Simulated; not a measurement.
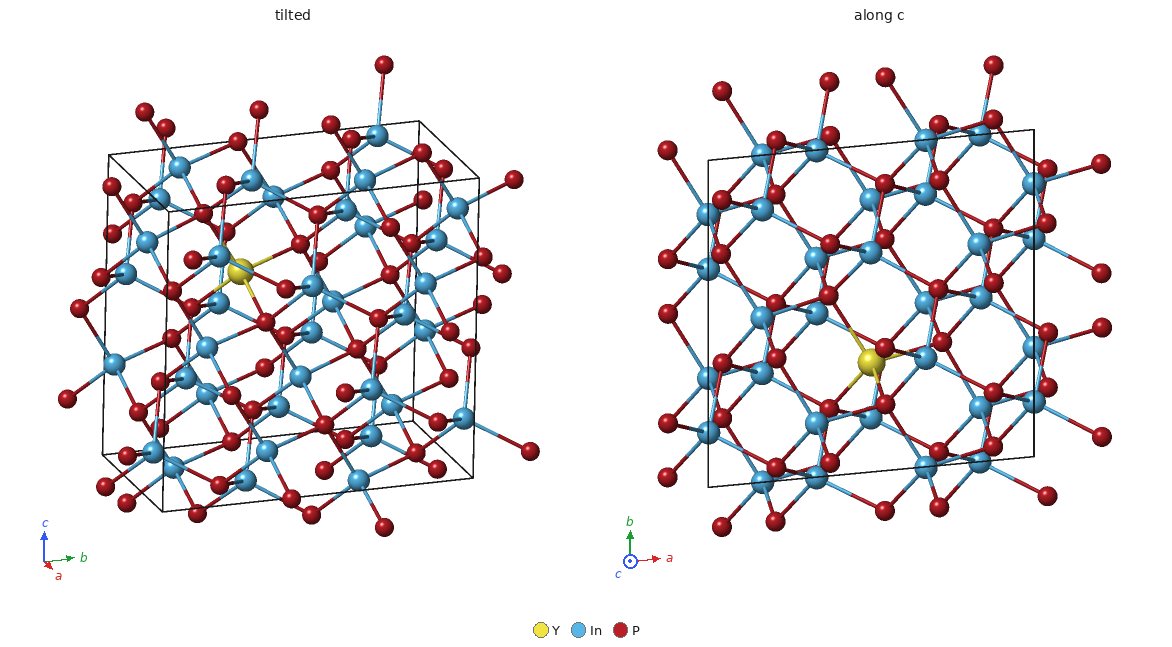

An orthographic ball-and-stick view of the structure, slightly off an axis and along the c axis. The edges of the simulation cell are marked. Some atoms of the next cells are drawn as well.

The composition is YIn$_{23}$P$_{24}$.

What lies around In?

Each In has four P in a tetrahedral arrangement.

What are the neighbours of Y?

Each Y has four P in a tetrahedral arrangement.

What extended units do the bonds make?

The bonds build a three-dimensional framework.

The initial geometry was a structure listed in the Materials Project, repeated into a supercell with a point defect put in. The atoms were relaxed in a fixed cell with DFT PBE, scalar-relativistic, plane waves, PAW.

Cost: a run of the PBE relaxation behind this (48 atoms in its input) needed 6.1 min of wall time on 4 threads of Arm Neoverse V1, with a peak memory of 3.8 GiB. The host was shared with other jobs. The program was a development build.
